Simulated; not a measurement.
System: PH$_{4}$Br, space group P4/nmm, 12 atoms in the cell.

```cif
data_structure
_symmetry_space_group_name_H-M 'P4/nmm:1'
_symmetry_Int_Tables_number 129
_cell_length_a 5.9219
_cell_length_b 5.9219
_cell_length_c 4.3479
_cell_angle_alpha 90.000
_cell_angle_beta 90.000
_cell_angle_gamma 90.000
_cell_volume 152.47
loop_
_atom_site_label
_atom_site_type_symbol
_atom_site_symmetry_multiplicity
_atom_site_Wyckoff_symbol
_atom_site_fract_x
_atom_site_fract_y
_atom_site_fract_z
_atom_site_occupancy
H1 H 8 i 0.19217 0.00000 0.81030 1
P1 P 2 a 0.50000 0.50000 0.00000 1
Br1 Br 2 c 0.50000 0.00000 0.38566 1
```

Level of theory: DFT, r2SCAN+rVV10, plane waves, PAW, no spin polarisation, 6×6×6 k mesh, 500 eV cutoff, Fermi-Dirac smearing of 0.03 eV.

What does the calculation give for the electronic structure?

There is a gap; over the k points computed it is 4.59 eV (indirect; the smallest direct gap is 4.70 eV). The upper group of valence states starts about 1.3 eV under the valence-band top, with a gap beneath it; it holds about 12 electrons a cell. Within the window shown, the tallest peak of the filled states lies 0.3 eV under the valence-band top, at about 14 states per eV and cell.

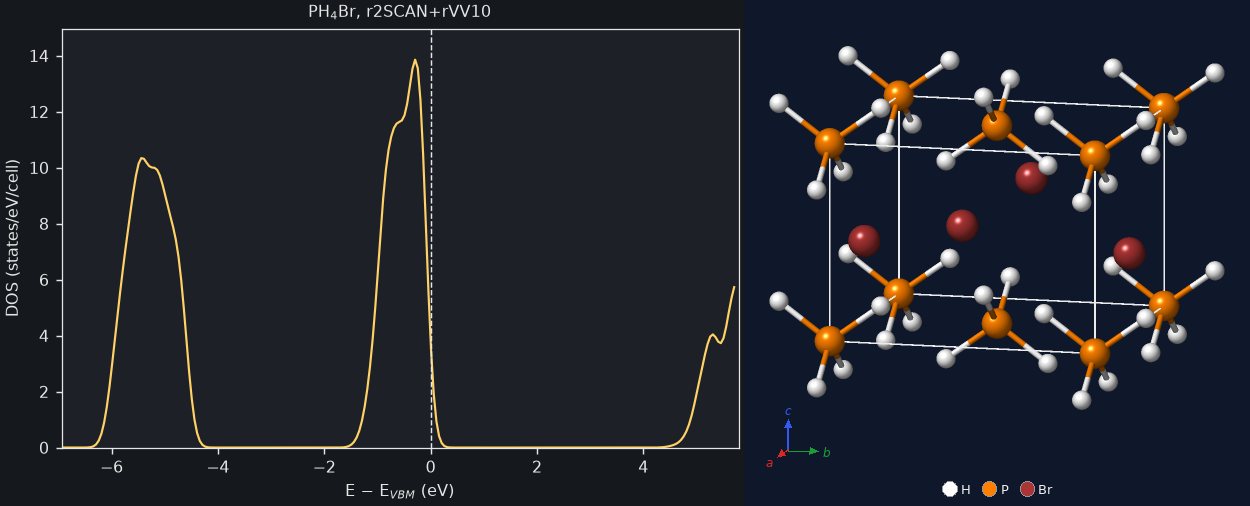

Density of states, beside the structure. Energies are counted from the top of the valence band. The curve is built from the levels of the k mesh with Gaussians 0.3 eV wide, which also blur the band edges.

Run time: the r2SCAN+rVV10 single point behind this (12 atoms in its input) took 19 s (wall time) on one NVIDIA H100 GPU, with 2 threads of AMD EPYC 7R13 (Zen 3). The host was shared with other jobs. The program was a development build.
